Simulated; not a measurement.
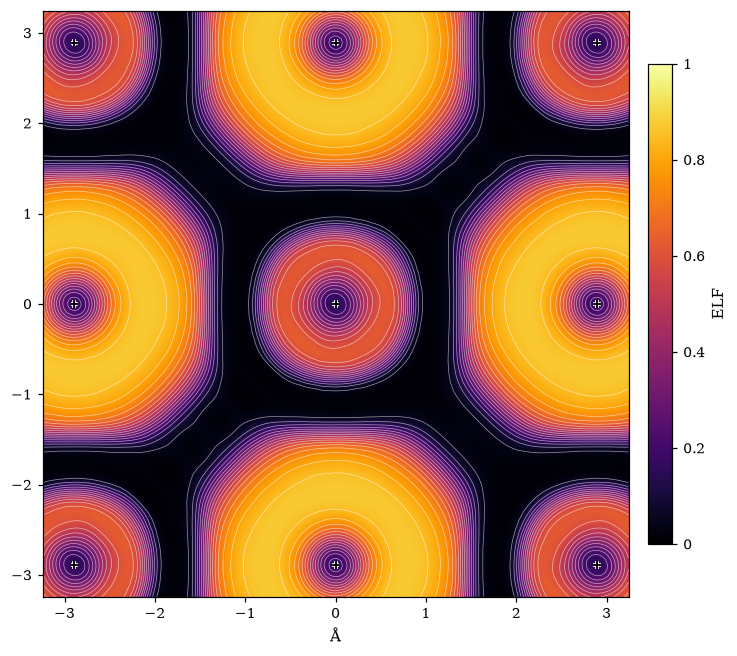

The ELF on a plane through atoms (crosses mark nuclei in the plane).

Level of theory: DFT PBEsol, scalar-relativistic, plane waves, PAW.

Candidates:
A. NaCl, a = 5.78 Å, b = 5.78 Å, c = 5.78 Å, α = 90.00°, β = 90.00°, γ = 90.00°. Space group Fm-3m; changed on purpose from its base cell (volume × 1.10).
B. CuPt, a = 2.73 Å, b = 2.73 Å, c = 12.86 Å, α = 90.00°, β = 90.00°, γ = 120.00°. Space group R-3m; a structure from a database of computed crystals, not necessarily the ambient phase; changed on purpose from its base cell (volume × 1.03, shape and atoms relaxed); computed pressure about −6 GPa in this cell; computed without spin polarisation.
C. Nb, a = 3.27 Å, b = 3.27 Å, c = 3.27 Å, α = 90.00°, β = 90.00°, γ = 90.00°. Space group Im-3m; computed without spin polarisation.

Which candidate gave the map?

Answer. Candidate A: NaCl on the (010) plane of the conventional cell, which holds Na and Cl. Na–Cl (2.89 Å): the ELF peaks at about 0.85 in the valence shell of Cl, 0.8 Å from its nucleus, and falls to about 0 next to Na (a largely ionic contact).

Wall-clock times: PBEsol single point (2 atoms), 3 s on one thread of AMD EPYC (Zen 3); PBEsol cell relaxation, 19 s on one thread of AMD EPYC (Zen 3); PBEsol fixed-volume relaxation (2 atoms), 83 s on one thread of Arm Neoverse V1. This isn't a like-for-like benchmark. The hosts were shared, and the program was a development build.
